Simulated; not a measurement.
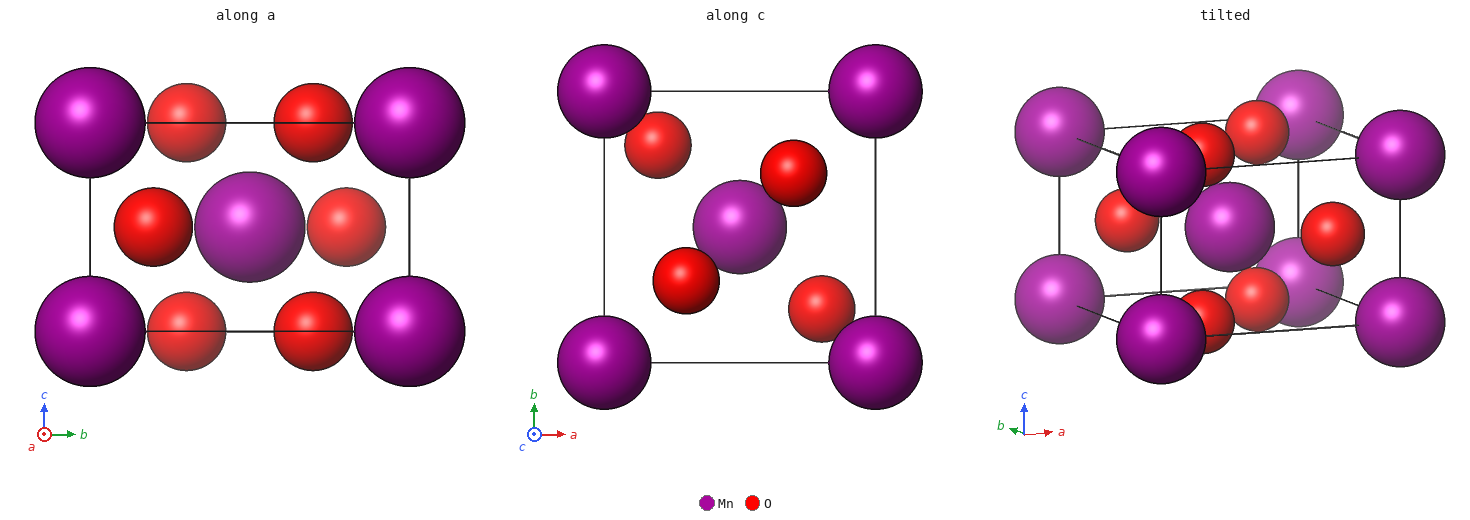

The figure gives a spheres-only picture of the atoms, viewed along the a axis, along the c axis and slightly off an axis. Atoms at the boundary of the conventional unit cell (the box) are drawn once for each face, edge or corner they touch.

Determine the stoichiometry.

Answer. MnO2. The cell holds 2 Mn, 4 O, counting shared atoms by their share.

Which Bravais lattice does it have?

Answer. Primitive tetragonal.

State the space group and its number.

Answer. P4_2/mnm (No. 136), with Mn on 2a and O on 4f.

Starting structure: a structure as deposited in the Crystallography Open Database. Earlier steps of the study, as a rule a relaxation of our own, may have changed the cell and positions, so they can lie some per cent off the listed ones. It was run through an electronic-structure code as a DFT input.

At this level of theory the run's own cell isn't at rest (compressed, at 10 GPa), so its distances can differ from those at equilibrium, the more so the softer the solid.

Run time: a run of the PBE+U single point behind this (6 atoms in its input) needed 13 s of wall time on one thread of Arm Neoverse V1, with a peak memory of 0.4 GiB. The host was shared, and the program was a development build.
